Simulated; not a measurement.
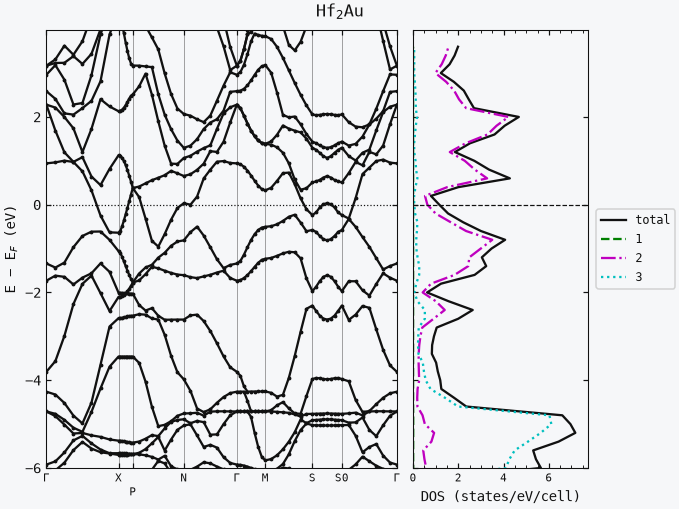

Band structure and density of states. Energies are counted from the Fermi level. The path runs straight from each named point to the next. The partial curves are projected on Löwdin-orthogonalised atomic shells.

System: Hf$_{2}$Au, space group I4/mmm, 3 atoms in the cell; a = 6.24 Å, b = 6.24 Å, c = 6.24 Å, α = 149.97°, β = 149.97°, γ = 42.98°.

Level of theory: DFT, PBE, PAW with the program's default frozen-core files, scalar-relativistic, no spin polarisation, 13×13×18 k mesh, Fermi-Dirac smearing of 0.05 eV.

**Assign each number in the legend. The candidates: Au 5d, Hf 4f, Hf 5d.**

1 is Hf 4f; 2 is Hf 5d; 3 is Au 5d.

**Metal, semiconductor or insulator?**

A metal: 1 band crosses the Fermi level along this path.

The atoms aren't at rest in this cell (largest force 0.5 eV/Å), so the relaxed material can differ. Spin-orbit coupling is left out, which matters for Au and Hf.

The run behind this (3 atoms in its input) took 9.7 min on one thread (processor not recorded). The program was a development build.
